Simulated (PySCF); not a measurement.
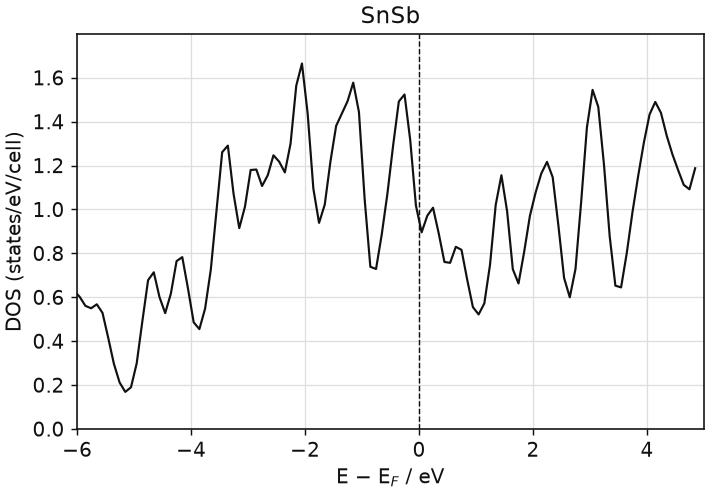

Density of states. Energies are counted from the Fermi level.

System: rocksalt SnSb, space group Fm-3m (No. 225), 2 atoms in the primitive cell.

```xyz
2
Lattice="0.0000 3.0650 3.0650 3.0650 0.0000 3.0650 3.0650 3.0650 0.0000" Properties=species:S:1:pos:R:3 pbc="T T T"
Sb    3.0650    3.0650    3.0650
Sn    0.0000    0.0000    0.0000
```

Level of theory: PBEsol, DZVP-MOLOPT-SR/GTH-PBE (potentials made for PBE), no spin polarisation, no spin-orbit coupling, 8×8×8 k mesh in the self-consistent step, Fermi-Dirac smearing of 0.05 eV; code PySCF 2.14.0.

Metal or insulator, and how many states lie at the Fermi level?

Answer. It is a metal. The density of states at the Fermi level is about 1 per eV and cell (mean within 0.25 eV), or 0.52 per atom.

The density of states was taken with a broadening of 0.15 eV. The potentials were made for another functional. The basis of atomic orbitals isn't converged, which shifts gaps and empty levels. Spin-orbit coupling is left out, which matters for Sb and Sn. Most measured crystals of this composition in the Crystallography Open Database have another space group (No. 166).

Timing: the PySCF run behind this (2 atoms in its input) needed 1.8 min of wall time on 2 threads of Arm Neoverse V2. The host was shared with other jobs, which can slow a run.
